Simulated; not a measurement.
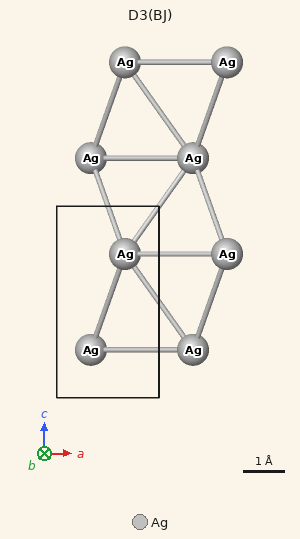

A crystal of Ag (set up in P6_3/mmc), relaxed (cell and atoms) with several dispersion corrections. The picture shows the result with D3(BJ). The picture is a ball-and-stick view of the cell of the calculation, repeated 2 × 1 × 2 with one cell outlined, seen along the b axis.

Computed with an electronic-structure code: PBE, built-in PAW. Set-up: plane-wave cutoff 420 eV; k-point mesh 10 × 10 × 6; occupations fermi-dirac; smearing width 0.05 eV; no spin polarisation; cell and atoms relaxed; force threshold 0.01 eV/Å.

```tsv
dispersion correction	volume (Å³/atom)	a (Å)	c (Å)
D3(BJ)	16.968	2.889	4.696
D3(BJ)-ATM	17.157	2.899	4.713
none	17.924	2.943	4.779
D4	?	?	?
```

Estimate the missing row from the others, and compare with the calculation.

With D4 the volume falls between D3(BJ) (16.968) and D3(BJ)-ATM (17.157). The calculation gives 17.086 Å³/atom (a = 2.895 Å, c = 4.707 Å). In order of volume: D3(BJ) < D4 < D3(BJ)-ATM < none; the spread is 5.6 %.

Whether another phase lies lower wasn't checked.

Cost: 4 timed runs behind this (inputs of 2 atoms) took 5.3 to 6.7 s of wall time each, on 2 threads of Arm Neoverse V2. Among them: PBE cell relaxation, 5.3 s; PBE+D3(BJ) cell relaxation, 6.2 s; PBE+D4 cell relaxation, 6.7 s. Each time covers all that its run computed. The hosts were shared, and the program was a development build.
